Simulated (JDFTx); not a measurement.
# TePb (Fm-3m) in JDFTx: reference runs

Reference runs on TePb: the cell as given.

All numbers are computed with JDFTx 1.7.0 (patched build); they aren't measurements. Logs are shortened: lines on timing, memory, paths and dates and some standing lists are left out, and cuts for length are marked. The log counts tension as positive stress, the text compression.

## 1. Starting point

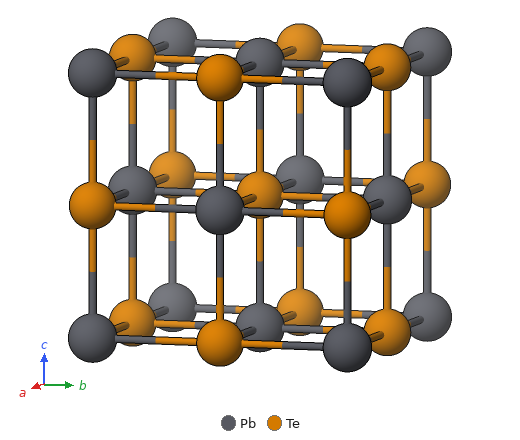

The structure, seen slightly off an axis (lead dark grey, tellurium orange).

## 2. Single point, PBEsol

The input, TePb.in:

```
lattice \
    0.0000000000     6.1057051087     6.1057051087 \
    6.1057051087     0.0000000000     6.1057051087 \
    6.1057051087     6.1057051087     0.0000000000
coords-type Lattice
ion Pb     0.0000000000     0.0000000000     0.0000000000 1
ion Te     0.5000000000     0.5000000000     0.5000000000 1

ion-species pseudo/Pb.upf
ion-species pseudo/Te.upf
elec-cutoff 40 320
elec-ex-corr gga-PBEsol
kpoint-folding 7 7 7
elec-smearing Fermi 0.0018374661
elec-n-bands 22
electronic-SCF nIterations 100 energyDiffThreshold 1e-09
electronic-minimize nIterations 30 energyDiffThreshold 1e-7
converge-empty-states yes
forces-output-coords Cartesian

dump-name run.$VAR
dump End Ecomponents EigStats BandEigs Kpoints Forces Stress
```

Potentials or basis: PseudoDojo-SR-PBEsol-0.4.1-standard with smoothed tails.

Command:

```sh
$ jdftx -c 1 -i TePb.in -o TePb.out
```

The program printed:

```text
*************** JDFTx 1.7.0 (patched build) ***************

[... 9 lines left out ...]
---------- Initializing the Grid ----------
R =
[            0      6.10571      6.10571  ]
[      6.10571            0      6.10571  ]
[      6.10571      6.10571            0  ]
unit cell volume = 455.237
G =
[  -0.514534   0.514534   0.514534  ]
[   0.514534  -0.514534   0.514534  ]
[   0.514534   0.514534  -0.514534  ]
Minimum fftbox size, Smin = [  72  72  72  ]
Chosen fftbox size, S = [  72  72  72  ]

---------- Initializing tighter grid for wavefunction operations ----------
R =
[            0      6.10571      6.10571  ]
[      6.10571            0      6.10571  ]
[      6.10571      6.10571            0  ]
unit cell volume = 455.237
G =
[  -0.514534   0.514534   0.514534  ]
[   0.514534  -0.514534   0.514534  ]
[   0.514534   0.514534  -0.514534  ]
Minimum fftbox size, Smin = [  52  52  52  ]
Chosen fftbox size, S = [  54  54  54  ]

---------- Exchange Correlation functional ----------
Initalized PBEsol GGA exchange.
Initalized PBEsol GGA correlation.

---------- Setting up pseudopotentials ----------
Width of ionic core gaussian charges (only for fluid interactions / plotting) set to 0

Reading pseudopotential file 'pseudo/Pb.upf':
  'Pb' pseudopotential, 'PBESOL' functional
  Generated using ONCVPSP code by D. R. Hamann
  14 valence electrons, 3 orbitals, 6 projectors, 1001 radial grid points, with lMax = 2
    5D    l: 2   occupation: 10.0   eigenvalue: -0.777665
    6S    l: 0   occupation:  2.0   eigenvalue: -0.444510
    6P    l: 1   occupation:  2.0   eigenvalue: -0.129233
  Core radius for overlap checks: 2.30 bohrs.

Reading pseudopotential file 'pseudo/Te.upf':
  'Te' pseudopotential, 'PBESOL' functional
  Generated using ONCVPSP code by D. R. Hamann
  16 valence electrons, 3 orbitals, 6 projectors, 1001 radial grid points, with lMax = 2
    4D    l: 2   occupation: 10.0   eigenvalue: -1.528329
    5S    l: 0   occupation:  2.0   eigenvalue: -0.556831
    5P    l: 1   occupation:  4.0   eigenvalue: -0.219319
  Core radius for overlap checks: 2.04 bohrs.

Initialized 2 species with 2 total atoms.

Folded 1 k-points by 7x7x7 to 343 k-points.

---------- Setting up k-points, bands, fillings ----------
Reduced to 20 k-points under symmetry.
Computing the number of bands and number of electrons
Calculating initial fillings.
nElectrons:  30.000000   nBands: 22   nStates: 20

----- Setting up reduced wavefunction bases (one per k-point) -----
average nbasis = 5499.490 , ideal nbasis = 5500.744

---------- Setting up ewald sum ----------
Optimum gaussian width for ewald sums = 2.773106 bohr.
Real space sum over 1331 unit cells with max indices [  5  5  5  ]
Reciprocal space sum over 2197 terms with max indices [  6  6  6  ]

---------- Allocating electronic variables ----------
Initializing wave functions:  linear combination of atomic orbitals
Note: number of bands (22) exceeds available atomic orbitals (18)
Pb pseudo-atom occupations:   s ( 2 )  p ( 2 )  d ( 10 )
Te pseudo-atom occupations:   s ( 2 )  p ( 4 )  d ( 10 )
	FillingsUpdate:  mu: +0.359218056  nElectrons: 30.000000
LCAOMinimize: Iter:   0  F: -153.7045260106114881  |grad|_K:  1.737e-03  alpha:  1.000e+00
	FillingsUpdate:  mu: +0.354783780  nElectrons: 30.000000
LCAOMinimize: Iter:   1  F: -153.7117144458578650  |grad|_K:  1.717e-04  alpha:  4.257e-01  linmin: -2.191e-01  cgtest:  9.329e-01
LCAOMinimize: Encountered beta<0, resetting CG.
[... 4 lines of inner loops ...]
LCAOMinimize: Encountered beta<0, resetting CG.
	FillingsUpdate:  mu: +0.354359276  nElectrons: 30.000000
LCAOMinimize: Iter:   4  F: -153.7117796765152207  |grad|_K:  5.665e-08  alpha:  4.511e-01  linmin:  4.227e-04  cgtest: -1.118e-03
LCAOMinimize: Converged (|Delta F|<1.000000e-06 for 2 iters).

-------- Electronic minimization -----------
Will mix electronic density at each iteration.
	FillingsUpdate:  mu: +0.354359276  nElectrons: 30.000000
	FillingsUpdate:  mu: +0.340915818  nElectrons: 30.000000
SCF: Cycle:  0   F: -153.738596184595167   dF: -2.682e-02   |Residual|: 2.363e-02   |deigs|: 1.048e-01
	FillingsUpdate:  mu: +0.339877748  nElectrons: 30.000000
SCF: Cycle:  1   F: -153.739545529080772   dF: -9.493e-04   |Residual|: 1.100e-02   |deigs|: 7.405e-03
	FillingsUpdate:  mu: +0.339436896  nElectrons: 30.000000
SCF: Cycle:  2   F: -153.739633543853984   dF: -8.801e-05   |Residual|: 3.190e-03   |deigs|: 3.041e-03
	FillingsUpdate:  mu: +0.339600943  nElectrons: 30.000000
SCF: Cycle:  3   F: -153.739637732560197   dF: -4.189e-06   |Residual|: 5.976e-04   |deigs|: 4.466e-04
	FillingsUpdate:  mu: +0.339627429  nElectrons: 30.000000
SCF: Cycle:  4   F: -153.739638222658613   dF: -4.901e-07   |Residual|: 2.052e-04   |deigs|: 1.049e-04
	FillingsUpdate:  mu: +0.339664077  nElectrons: 30.000000
SCF: Cycle:  5   F: -153.739638390594450   dF: -1.679e-07   |Residual|: 7.321e-05   |deigs|: 9.826e-05
	FillingsUpdate:  mu: +0.339669436  nElectrons: 30.000000
SCF: Cycle:  6   F: -153.739638410888404   dF: -2.029e-08   |Residual|: 2.309e-05   |deigs|: 2.796e-05
	FillingsUpdate:  mu: +0.339671233  nElectrons: 30.000000
SCF: Cycle:  7   F: -153.739638419803725   dF: -8.915e-09   |Residual|: 4.908e-06   |deigs|: 3.811e-05
	FillingsUpdate:  mu: +0.339671142  nElectrons: 30.000000
SCF: Cycle:  8   F: -153.739638420888298   dF: -1.085e-09   |Residual|: 2.813e-06   |deigs|: 1.843e-05
	FillingsUpdate:  mu: +0.339671276  nElectrons: 30.000000
SCF: Cycle:  9   F: -153.739638421480947   dF: -5.926e-10   |Residual|: 1.130e-06   |deigs|: 5.465e-05
	FillingsUpdate:  mu: +0.339671238  nElectrons: 30.000000
SCF: Cycle: 10   F: -153.739638421574227   dF: -9.328e-11   |Residual|: 4.073e-07   |deigs|: 4.376e-05
SCF: Converged (|Delta E|<1.000000e-09 for 2 iters).

Setting wave functions to eigenvectors of Hamiltonian
Converging empty states (this may take a while): |deigs|: 5.021e-04

# Stress tensor in Cartesian coordinates [Eh/a0^3]:
[  1.31716e-05            0            0  ]
[            0  1.31716e-05            0  ]
[            0            0  1.31716e-05  ]

# Ionic positions in lattice coordinates:
ion Pb   0.000000000000000   0.000000000000000   0.000000000000000 1
ion Te   0.500000000000000   0.500000000000000   0.500000000000000 1

# Forces in Cartesian coordinates:
force Pb   0.000000000000000  -0.000000000000000   0.000000000000000 1
force Te   0.000000000000000   0.000000000000000  -0.000000000000000 1

# Energy components:
   Eewald =     -104.8428455160139947
       EH =       40.8721922293611470
     Eloc =     -114.2442103288793191
      Enl =      -43.9424286063314540
      Exc =      -44.1887328703771374
 Exc_core =       21.2361433183441370
       KE =       91.3702434993892751
-------------------------------------
     Etot =     -153.7396382745073424
       TS =        0.0000001470668952
-------------------------------------
        F =     -153.7396384215742273

IonicMinimize: Iter:   0  F: -153.739638421574227  |grad|_K:  7.520e-42
IonicMinimize: Converged (|grad|_K<1.000000e-04).

#--- Lowdin population analysis ---
# oxidation-state Pb +0.169
# oxidation-state Te -0.127

Dumping 'run.eigStats' ...
	eMin: -1.002262 at state 14 ( [ +0.000000 +0.428571 +0.428571 ] spin 0 )
	HOMO: +0.321714 at state 3 ( [ +0.000000 +0.000000 +0.428571 ] spin 0 )
	mu  : +0.339671
	LUMO: +0.357048 at state 3 ( [ +0.000000 +0.000000 +0.428571 ] spin 0 )
	eMax: +0.751344 at state 14 ( [ +0.000000 +0.428571 +0.428571 ] spin 0 )
	HOMO-LUMO gap: +0.035334
	Optical gap  : +0.035334 at state 3 ( [ +0.000000 +0.000000 +0.428571 ] spin 0 )
Done!
[note: mu as printed may lie anywhere between the filled and the empty levels]
```

Run time: 2.2 min. Hardware: 1 thread of Arm Neoverse V1, shared host; peak memory 0.2 GiB.

What came out:

* Free energy: -4183.4687 eV
* Pressure: -0.4 GPa
* Loewdin charges: Pb +0.17; Te -0.13 e

Caveat: this odd mesh misses L, where the gap lies, so gap, dielectric constants and Born charges aren't listed.
